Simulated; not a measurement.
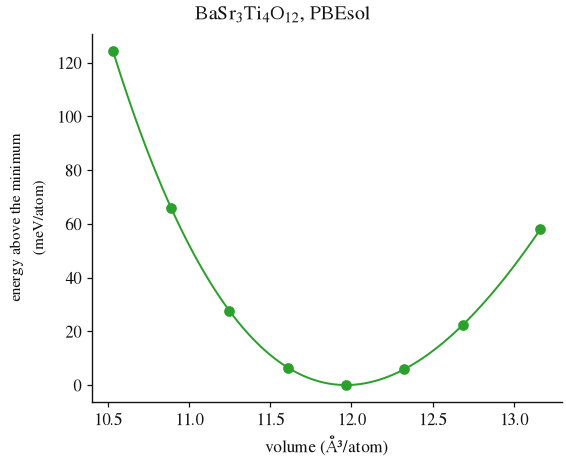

The picture above shows the energy above the minimum against volume for BaSr₃Ti₄O₁₂, space group P4/mmm (No. 123).

The given structure:
```
CELL_PARAMETERS angstrom
3.91138 0.00000 0.00000
0.00000 3.91138 0.00000
0.00000 0.00000 15.64373
ATOMIC_POSITIONS crystal
Ba 0.00000 0.00000 0.00000
Sr 0.00000 0.00000 0.25218
Sr 0.00000 0.00000 0.50000
Sr 0.00000 0.00000 0.74782
Ti 0.50000 0.50000 0.12836
Ti 0.50000 0.50000 0.37604
Ti 0.50000 0.50000 0.62396
Ti 0.50000 0.50000 0.87164
O 0.00000 0.50000 0.12994
O 0.00000 0.50000 0.37609
O 0.00000 0.50000 0.62391
O 0.00000 0.50000 0.87006
O 0.50000 0.50000 0.00000
O 0.50000 0.50000 0.25200
O 0.50000 0.50000 0.50000
O 0.50000 0.50000 0.74800
O 0.50000 0.00000 0.12994
O 0.50000 0.00000 0.37609
O 0.50000 0.00000 0.62391
O 0.50000 0.00000 0.87006
```

How it was computed, with an electronic-structure code: third-order Birch-Murnaghan fit to density functional energies at scaled volumes of the given relaxed cell, shape and atoms relaxed at each volume (as far as symmetry leaves them free); energies count from the fitted minimum; plane waves with PAW datasets, Γ-centred k mesh. Level: PBEsol, no spin polarisation.

```
       setting     value
   wave cutoff    420 eV
        k mesh     8×8×2
   occupations  Gaussian
smearing width   0.02 eV
```

From this curve and the settings, what does the calculation give for the pressure and gap on the k mesh at the same points?

The pressure falls from 31.16 GPa at volume 10.531 Å³/atom to −14.21 GPa at 13.163 Å³/atom, and changes sign near 11.97 Å³/atom. The gap on the k mesh stays open and runs from 2.019 eV at volume 10.531 Å³/atom to 1.659 eV at 13.163 Å³/atom.

```
volume (Å³/atom)  pressure (GPa)  gap on the k mesh (eV)
          10.531           31.16                   2.019
          10.890           21.36                   1.975
          11.249           13.05                   1.928
          11.608            5.99                   1.876
          11.967           -0.01                   1.828
          12.326           -5.11                   1.780
          12.685           -9.44                   1.726
          13.163          -14.21                   1.659
```

Wall times with 20 atoms in the input, where recorded: PBEsol fixed-volume relaxation (7 runs), 95 s to 2.2 min each; PBEsol cell relaxation, 3.6 min. They ran on 4 threads of Intel Xeon at 2.5 GHz (Skylake/Cascade Lake). Launch command: `dft run input.yaml --threads 4 --pin off --max-ram 10240MiB --backend cpu --events-out ev --progress --plain --runs-dir out`. Each time covers all that its run computed. The hosts were shared with other jobs. The program was a development build.
